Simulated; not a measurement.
## Run report: Al16Ga16As31S (charge +1), single-point calculation (part 3 of 3)

The same run, continued: Al16Ga16As31S (defect cell, 64 atoms in the cell, total charge +1); DFT PBE, scalar-relativistic, plane waves, PAW, spin-polarised; cutoff 420 eV, 2×1×1 k-mesh, Gaussian smearing of 0.05 eV, collinear spins. The structure derives from a Materials Project entry.

Output, continued:
```
  k-point 0 ↓: bands = ["-27.9268", "-27.9262", "-27.8981", "-27.8888", "-27.8839", "-27.8202", "-27.8151", "-27.8107", "-27.8072", "-27.8061", ... 227 levels left out ..., "-4.5899", "-4.5537", "-4.4115", "-4.2982", "-4.1031", "-4.0217", "-3.8294", "-3.8177", "-3.6514", "-3.5823", "-3.5561", "-3.5287", "-3.5101", "-3.4345", "-3.4249", "-3.4193", "-3.4156", "-3.3317", "-3.2968", "-3.2016", "-3.1535", "-3.1392", "-3.1214", "-3.0751", "-3.0608", "-2.9748", "-2.9678", "-2.8907", "-2.8739",
      "-2.8718", "0.4780", "0.5623", "0.6887", "0.8948", "0.9480", "0.9565", "0.9755", "1.0354", "1.1225", "1.1789", "1.1909", "1.2597", "1.3107", "1.4214", "1.5786", "1.6762", "1.6785", "1.7000", "1.9021", "1.9592", "1.9797", "2.1745", "2.1950", "2.2106", "2.2234", "2.8856", "3.0688", "3.1220", "3.2724", "3.4882", "3.5458", "3.6802", "3.7158", "3.7535", "3.8560", "3.9182", "3.9454", "3.9676", "4.0300",
      "4.1374", "4.1659", "4.1908", "4.2759", "4.3019", "4.3289", "4.3308", "4.3556", "4.3985", "4.4319", "4.4679", "4.5358", "4.5704", "4.6886", "4.7205", "4.7985", "4.9428", "4.9508", "4.9513", "5.0957", "5.1300", "5.1467", "5.1921", "5.2333", "5.2505", "5.2585", "5.3182", "5.3589", "5.3724", "5.3808", "5.4035", "5.4121", "5.4937", "5.5035", "5.6935", "5.7614", "5.8876", "5.9280", "5.9282", "5.9415",
      "6.0504", "6.0842", "6.1425", "6.1594", "6.2320", "6.3217", "6.4076", "6.4111", "6.4288", "6.4435", "6.4624", "6.5079", "6.5758", "6.6443", "7.0810", "7.1054", "7.1311", "7.7592", "8.3730", "8.5427", "8.6656", "8.8139", "8.8428", "8.9681", "8.9768", "9.0744", "9.1016", "9.2578", "9.3020", "9.3340", "9.3590", "9.3778", "9.4395", "9.4708", "9.4861", "9.5083", "9.5209", "9.5414", "9.5553", "9.5763",
      "9.8042", "9.8370", "9.9571", "10.0169", "10.0488", "10.0951", "10.1288", "10.1464", "10.1694", "10.1860", "10.2502", "10.2647", "10.5850", "10.6141", "11.0486", "11.0617", "11.1032", "11.1291", "11.1490", "11.3565", "11.4161", "11.4705", "11.4875", "11.5422", "11.5577", "11.5818", "11.6054", "11.7389", "11.7589", "11.7698", "11.7937", "11.8111", "11.8342", "11.8409", "11.8860", "11.9364", "11.9733", "11.9843", "12.0565", "12.0669",
      "12.1171", "12.1255", "12.1619", "12.1686", "12.1895", "12.2228", "12.2351", "12.3404", "12.3690", "12.4008", "12.4610"]
  k-point 1 ↓: bands = ["-27.9268", "-27.9262", "-27.8981", "-27.8888", "-27.8839", "-27.8202", "-27.8151", "-27.8107", "-27.8072", "-27.8061", ... 227 levels left out ..., "-4.5633", "-4.2753", "-4.2169", "-4.1799", "-4.1554", "-4.1509", "-3.9931", "-3.9076", "-3.8868", "-3.8609", "-3.7970", "-3.7475", "-3.6242", "-3.5655", "-3.5051", "-3.4195", "-3.3395", "-3.2661", "-3.2536", "-3.2476", "-3.1892", "-3.1716", "-3.1328", "-3.0596", "-3.0157", "-3.0047", "-2.9559", "-2.9544", "-2.9004",
      "-2.8994", "0.6048", "0.7257", "0.9174", "0.9965", "1.0008", "1.1886", "1.2575", "1.3029", "1.3654", "1.3679", "1.5498", "1.6090", "1.6492", "1.7011", "1.7247", "1.8166", "1.8694", "1.9033", "2.2659", "2.3815", "2.3959", "2.4314", "2.4667", "2.4702", "2.8353", "2.8887", "2.9352", "3.0056", "3.1910", "3.2700", "3.3616", "3.3827", "3.4858", "3.5855", "3.6202", "3.6473", "3.7013", "3.7101", "3.7656",
      "3.7754", "3.8971", "3.9285", "4.0382", "4.1002", "4.2197", "4.3010", "4.3878", "4.3926", "4.5258", "4.5384", "4.6255", "4.6857", "4.7042", "4.7522", "4.7600", "4.7899", "4.8293", "4.8367", "4.8583", "4.8695", "4.8885", "4.9173", "4.9588", "4.9839", "5.0135", "5.0543", "5.0697", "5.1164", "5.1670", "5.2131", "5.2317", "5.2847", "5.3151", "5.3573", "5.3754", "5.4217", "5.4636", "5.5600", "5.5863",
      "5.6110", "5.6373", "5.7298", "5.7883", "5.8222", "5.8587", "5.8795", "5.9300", "5.9570", "6.1023", "6.1233", "6.1909", "6.2271", "6.4289", "6.5149", "6.7683", "6.8644", "9.1320", "9.2457", "9.3375", "9.3858", "9.4497", "9.5466", "9.5616", "9.6451", "9.7109", "9.7550", "9.8467", "9.9109", "9.9375", "9.9699", "9.9956", "10.0688", "10.0865", "10.1236", "10.2089", "10.2297", "10.2632", "10.2907", "10.4311",
      "10.4559", "10.5061", "10.5411", "10.5724", "10.5919", "10.6478", "10.6680", "10.6793", "10.7038", "10.7097", "10.7171", "10.7538", "10.7625", "10.8417", "10.9054", "11.0567", "11.0606", "11.1422", "11.1713", "11.2396", "11.2516", "11.2934", "11.3433", "11.4022", "11.4403", "11.4705", "11.4999", "11.6556", "11.6705", "11.7373", "11.7861", "11.8247", "11.8596", "12.0010", "12.0230", "12.1898", "12.2457", "12.2529", "12.2556", "12.3255",
      "12.3691", "12.3968", "12.4154", "12.4550", "12.4832", "12.5053", "12.5468", "12.5869", "12.5931", "12.6097", "12.6397"]
--- Löwdin populations: 64 sites ---
  site symbol       q [e]    m [muB]
     0     Al      2.5956     0.0000
     1     Al      2.5965    -0.0000
     2     Al      2.5939    -0.0000
     3     Al      2.5962     0.0000
     4     Al      2.5933     0.0000
     5     Al      2.5968     0.0000
     6     Al      2.5918     0.0000
     7     Al      2.5951    -0.0000
     8     Al      2.5925    -0.0000
     9     Al      2.5945     0.0000
    10     Al      2.5953    -0.0000
    11     Al      2.5958     0.0000
    12     Al      2.5951     0.0000
    13     Al      2.5967     0.0000
    14     Al      2.5981     0.0000
    15     Al      2.5395    -0.0000
    16     Ga     12.9124     0.0000
    17     Ga     12.9114     0.0000
    18     Ga     12.9151    -0.0000
    19     Ga     12.9187    -0.0000
    20     Ga     12.9150    -0.0000
    21     Ga     12.8508    -0.0000
    22     Ga     12.9149    -0.0000
    23     Ga     12.9122     0.0000
    24     Ga     12.9124     0.0000
    25     Ga     12.9133     0.0000
    26     Ga     12.9096     0.0000
    27     Ga     12.9139    -0.0000
    28     Ga     12.9134     0.0000
    29     Ga     12.9098     0.0000
    30     Ga     12.8490    -0.0000
    31     Ga     12.8507    -0.0000
    32      S      6.0940    -0.0000
    33     As     15.0890     0.0000
    34     As     15.0892     0.0000
    35     As     15.0921     0.0000
    36     As     15.0887     0.0000
    37     As     15.0928    -0.0000
    38     As     15.0843     0.0000
    39     As     15.0922     0.0000
    40     As     15.0894     0.0000
    41     As     15.0907     0.0000
    42     As     15.0892     0.0000
    43     As     15.0912     0.0000
    44     As     15.0886     0.0000
    45     As     15.0922    -0.0000
    46     As     15.0927    -0.0000
    47     As     15.0890     0.0000
    48     As     15.2653     0.0000
    49     As     15.2652     0.0000
    50     As     15.2611     0.0000
    51     As     15.2590    -0.0000
    52     As     15.2613    -0.0000
    53     As     15.2544     0.0000
    54     As     15.2613     0.0000
    55     As     15.2594    -0.0000
    56     As     15.2608     0.0000
    57     As     15.2604    -0.0000
    58     As     15.2645     0.0000
    59     As     15.2597    -0.0000
    60     As     15.2625    -0.0000
    61     As     15.2599    -0.0000
    62     As     15.2538     0.0000
    63     As     15.2549     0.0000
  spilling = 0.002069 (of n_electrons = 726.000000)
--- Bader charges: 64 sites ---
  site symbol  charge [e]  shift [e]    m [muB]
     0     Al      1.9884     0.0010     0.0000
     1     Al      1.9913     0.0010     0.0000
     2     Al      1.9918     0.0010     0.0000
     3     Al      1.9915     0.0010     0.0000
     4     Al      1.9863     0.0010     0.0000
     5     Al      1.9926     0.0010     0.0000
     6     Al      1.9884     0.0010     0.0000
     7     Al      1.9913     0.0010     0.0000
     8     Al      1.9907     0.0010     0.0000
     9     Al      1.9912     0.0010     0.0000
    10     Al      1.9898     0.0010     0.0000
    11     Al      1.9910     0.0010     0.0000
    12     Al      1.9802     0.0010     0.0000
    13     Al      1.9927     0.0010     0.0000
    14     Al      1.9938     0.0010     0.0000
    15     Al      2.0303     0.0009     0.0000
    16     Ga      0.7162     0.0003     0.0000
    17     Ga      0.7162     0.0003     0.0000
    18     Ga      0.7162     0.0004     0.0000
    19     Ga      0.7154     0.0005     0.0000
    20     Ga      0.7162     0.0004     0.0000
    21     Ga      0.7934     0.0005     0.0000
    22     Ga      0.7163     0.0004     0.0000
    23     Ga      0.7158     0.0003     0.0000
    24     Ga      0.7172     0.0004     0.0000
    25     Ga      0.7154     0.0004     0.0000
    26     Ga      0.7166     0.0003     0.0000
    27     Ga      0.7171     0.0004     0.0000
    28     Ga      0.7164     0.0004     0.0000
    29     Ga      0.7139     0.0003     0.0000
    30     Ga      0.7900     0.0004     0.0000
    31     Ga      0.7896     0.0005     0.0000
    32      S     -1.0976     0.0004     0.0000
    33     As     -0.9899     0.0006     0.0000
    34     As     -0.9960     0.0006     0.0000
    35     As     -1.0094     0.0006     0.0000
    36     As     -0.9946     0.0006     0.0000
    37     As     -1.0119     0.0006     0.0000
    38     As     -0.9965     0.0005     0.0000
    39     As     -1.0098     0.0006     0.0000
    40     As     -1.0034     0.0006     0.0000
    41     As     -1.0063     0.0006     0.0000
    42     As     -0.9968     0.0006     0.0000
    43     As     -1.0072     0.0006     0.0000
    44     As     -0.9945     0.0006     0.0000
    45     As     -1.0101     0.0006     0.0000
    46     As     -1.0120     0.0006     0.0000
    47     As     -1.0027     0.0006     0.0000
    48     As     -1.6632     0.0008     0.0000
    49     As     -1.6641     0.0008     0.0000
    50     As     -1.6597     0.0008     0.0000
    51     As     -1.6479     0.0009     0.0000
    52     As     -1.6581     0.0008     0.0000
    53     As     -1.6275     0.0008     0.0000
    54     As     -1.6586     0.0009     0.0000
    55     As     -1.6515     0.0008     0.0000
    56     As     -1.6582     0.0008     0.0000
    57     As     -1.6528     0.0009     0.0000
    58     As     -1.6618     0.0008     0.0000
    59     As     -1.6510     0.0009     0.0000
    60     As     -1.6621     0.0008     0.0000
    61     As     -1.6526     0.0008     0.0000
    62     As     -1.6273     0.0008     0.0000
    63     As     -1.6282     0.0008     0.0000
  estimated error of the sums over rays = 5.3e-4 e
```

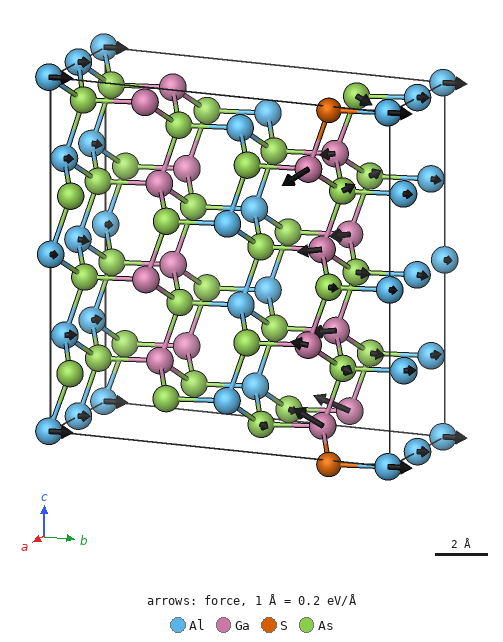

Forces on the atoms as black arrows (ball-and-stick view of the cell of the calculation, seen slightly off an axis); the smallest are left out. The largest act on Ga32 (0.31 eV/Å); Ga31 (0.30 eV/Å); Ga22 (0.26 eV/Å); Ga30 (0.22 eV/Å), among others. Atoms are counted from 1 in the order of the input and aren't labelled in the picture. The geometry is not a stationary point of this energy.

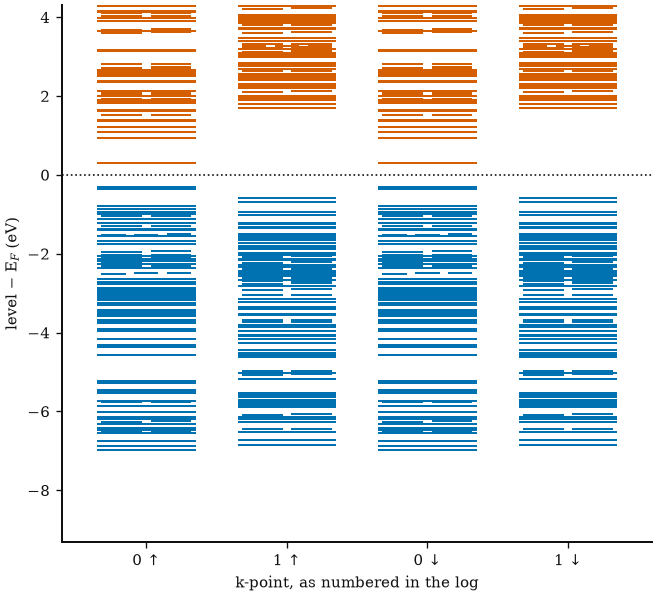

Kohn–Sham levels near the Fermi level (dotted) at the few k-points that the log prints; levels within 0.02 eV of each other stand side by side. Among these points the highest filled and lowest empty levels are 0.63 eV apart, which is the gap on the mesh.

Key numbers:

| quantity | value |
| --- | --- |
| outcome | converged |
| electrons treated | 726 |
| free energy | −220603.7457 eV |
| Fermi energy | 7.445 eV |
| gap on the k-point mesh | 0.63 eV |
| net moment of the cell | 0.00 μB |
| integrated absolute moment | 0.00 μB |
| largest force (length of the vector) | 0.311 eV/Å |
| wall time | 6.1 min (CPU time 47 min) |
| peak memory | 9.4 GiB |

Notes:

Warnings of the run: starting moments were lost or changed. The cell is charged and computed with a neutralising background, so its energy and pressure depend on the cell and aren't those of a real crystal.

Hardware used: 8 threads of Intel Xeon at 2.5 GHz (Skylake/Cascade Lake). The host was shared, and the program was a development build.
